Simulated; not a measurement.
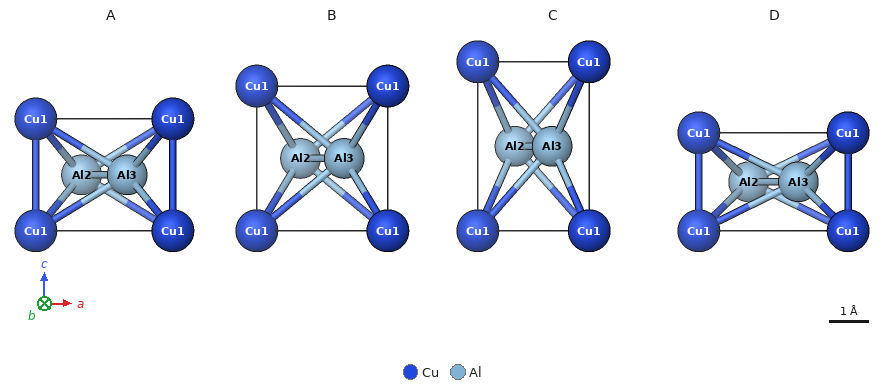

4 geometries from one relaxation of crystalline Al2Cu (a generated structure, set up in P6/mmm) (coarse preliminary run), in shuffled order. Style: ball-and-stick. Shown: the cell of the calculation, along the b axis.

Case: Ag → Cu, B → Al on all its sites, cell and atoms relaxed.

These are results of an electronic-structure code, DFT PBEsol, scalar-relativistic, plane waves, PAW, not measurements. (plane-wave cutoff 420 eV; k-point mesh 6 × 6 × 4; occupations gaussian; smearing width 0.1 eV; no spin polarisation; cell and atoms relaxed; force threshold 0.05 eV/Å; at most 60 steps)

Question: Order the frames from highest to lowest energy.

Answer: C, B, A, D. They are steps 0, 4, 8, 20, at +7.563 eV per cell of the calculation, +1.859 eV per cell of the calculation, +0.811 eV per cell of the calculation relative to the last. The atoms keep their places relative to the cell (all moves are under 0.005 Å). Cell: a = b 3.378 → 4.528 Å (+34.0 %), c 4.438 → 2.573 Å (−42.0 %). Volume +4.2 %. Among the contacts that change: Cu1–Cu1 4.438 → 2.573 Å, Al2–Al2 4.438 → 2.573 Å, Al2–Al3 1.951 → 2.615 Å, Cu1–Al2 2.954 → 2.914 Å. The space group stays P6/mmm (No. 191). After 16 accepted moves (20 points after the start) the energy has fallen by 7.563 eV per cell of the calculation. All forces vanish by symmetry, so only the cell relaxes. Pressure: 56.09 GPa at the start and 0.14 GPa at the end. The line search rejected the trial steps at points 10, 17 of the run, counted from 0. At 2 points the geometry stayed and the basis and grid were re-selected for the new cell (energy shift of 0.360 eV per cell of the calculation at most each time).

The PBEsol cell relaxation behind this (3 atoms in its input) took 29 s on one thread of Arm Neoverse V1, with a peak memory of 0.25 GiB. Launch command: `dft run input.yaml --threads 1 --pin off --max-ram 2560MiB --backend cpu --events-out ev --progress --plain --runs-dir out`. The host was shared with other jobs. The program was a development build.
